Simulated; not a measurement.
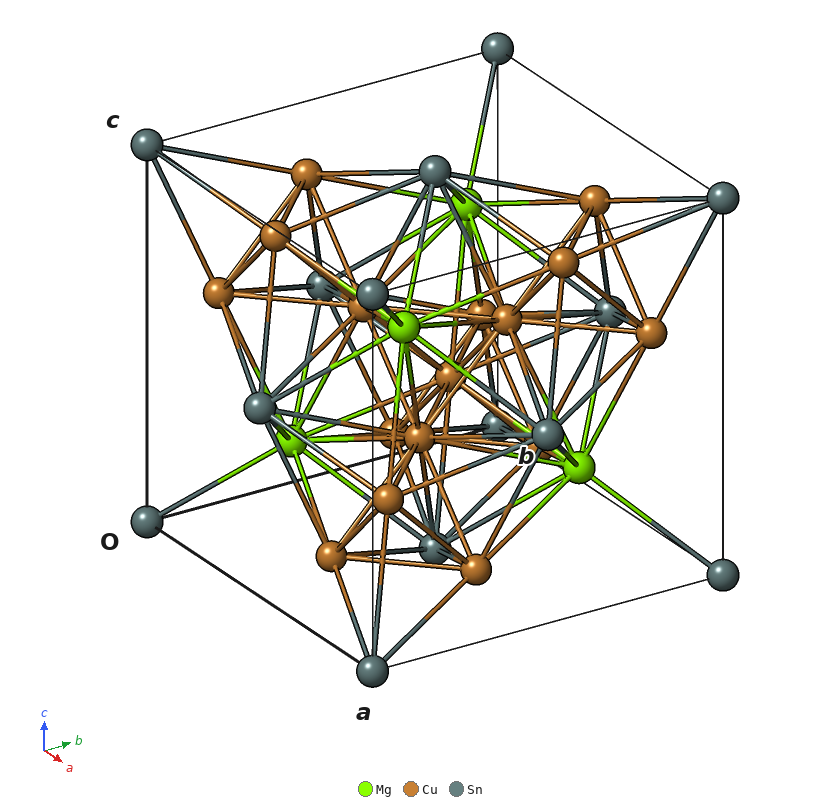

Crystal: MgCu4Sn, the end point of a relaxation in a fixed cell with the program, DFT PBE, scalar-relativistic, plane waves, PAW. One unit cell is drawn above. Symmetry computed with spglib at a tolerance of 0.002 Å; standard conventional cell.

```xyz
24
Lattice="7.2229 0.0000 0.0000 0.0000 7.2229 0.0000 0.0000 0.0000 7.2229" Properties=species:S:1:pos:R:3 pbc="T T T"
Mg    1.8057    1.8057    1.8057
Cu    0.8993    2.7121    6.3236
Cu    4.5108    0.8993    0.8993
Cu    2.7121    0.8993    6.3236
Cu    6.3236    2.7121    0.8993
Sn    0.0000    0.0000    0.0000
Mg    1.8057    5.4172    5.4172
Cu    0.8993    6.3236    2.7121
Cu    4.5108    4.5108    4.5108
Cu    2.7121    4.5108    2.7121
Cu    6.3236    6.3236    4.5108
Sn    0.0000    3.6115    3.6115
Mg    5.4172    1.8057    5.4172
Cu    4.5108    2.7121    2.7121
Cu    0.8993    0.8993    4.5108
Cu    6.3236    0.8993    2.7121
Cu    2.7121    2.7121    4.5108
Sn    3.6115    0.0000    3.6115
Mg    5.4172    5.4172    1.8057
Cu    4.5108    6.3236    6.3236
Cu    0.8993    4.5108    0.8993
Cu    6.3236    4.5108    6.3236
Cu    2.7121    6.3236    0.8993
Sn    3.6115    3.6115    0.0000
```

> What is its point group?

-43m (Td), order 24, cubic system: three −4 axes, four threefold axes, six mirror planes.

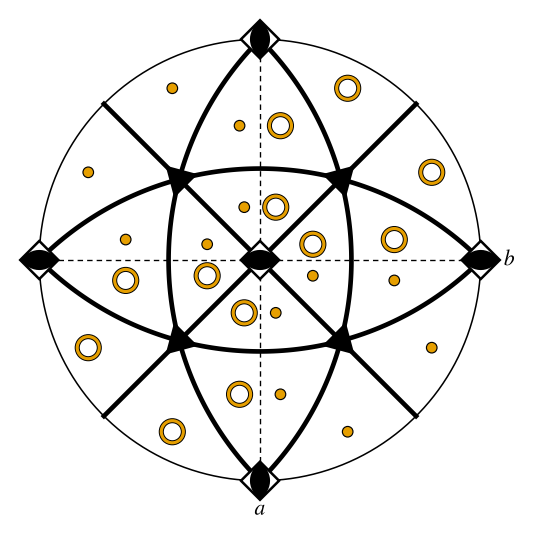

Stereographic projection: filled dots lie in the upper hemisphere, open rings in the lower; heavy lines are mirror planes (a heavy rim: a mirror in the plane of the page); lens, triangle, square and hexagon are 2-, 3-, 4- and 6-fold axes, a lens in an open square is −4, a triangle in an open hexagon −6; thin dashed diameters join the ends of axes that lie in the page; a small open circle marks inversion. The poles are one general form. The c axis points at the viewer.

> What does this class allow?

Class -43m is not centrosymmetric; not polar, but piezoelectricity is allowed; it is not chiral. Its Laue class is m-3m.

Time and hardware: the PBE relaxation behind this (6 atoms in its input) took 44 s of wall time on one thread of Arm Neoverse V2. Launch command: `dft run input.yaml --threads 1 --pin off --max-ram 2560MiB --backend cpu --events-out ev --progress --plain --runs-dir out`. The host was shared, so the time is rough. The program was a development build.
